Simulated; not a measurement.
```
Zn
1.0
     3.13807    0.00000    0.00000
     0.00000    3.13807    0.00000
     0.00000    0.00000    3.13807
Zn
2
Direct
  0.00000 0.00000 0.00000
  0.50000 0.50000 0.50000
```

Space group Im-3m; the calculation finds a residual pressure of about −8 GPa at this fixed cell. This isn't the usual form at ambient conditions. The cell comes from a database of computed structures, not from a measurement.

Level of theory: DFT LDA, scalar-relativistic, plane waves, PAW.

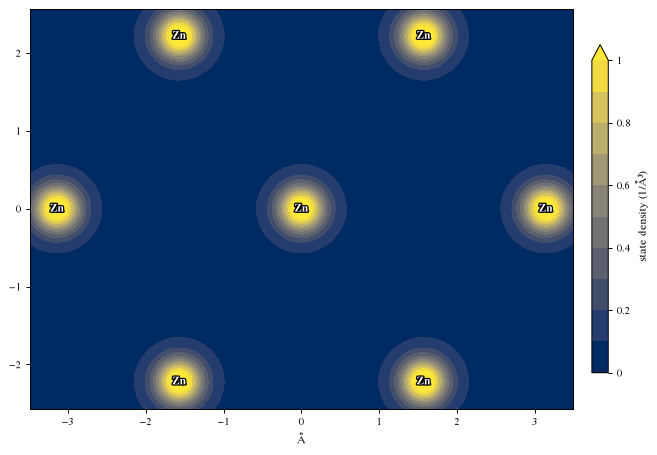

Zn. Density of the Kohn–Sham states from −6.9 to −3.4 eV about the Fermi level (the middle third of the occupied valence band), scaled to one electron a cell: a map on the (011̄) plane of the conventional cell.

The plotted fields are those of the smooth pseudo-waves, so they aren't physical inside the PAW spheres.

Describe these states.

Löwdin projections on the PAW files' atomic orbitals give Zn 4s (75 %) and Zn 3d (25 %).

Run times: of two timed runs behind this, the shorter took 2.2 s of wall time and the longer 10 s, on one thread of Arm Neoverse V1. The hosts were shared, so the times are rough. The program was a development build.
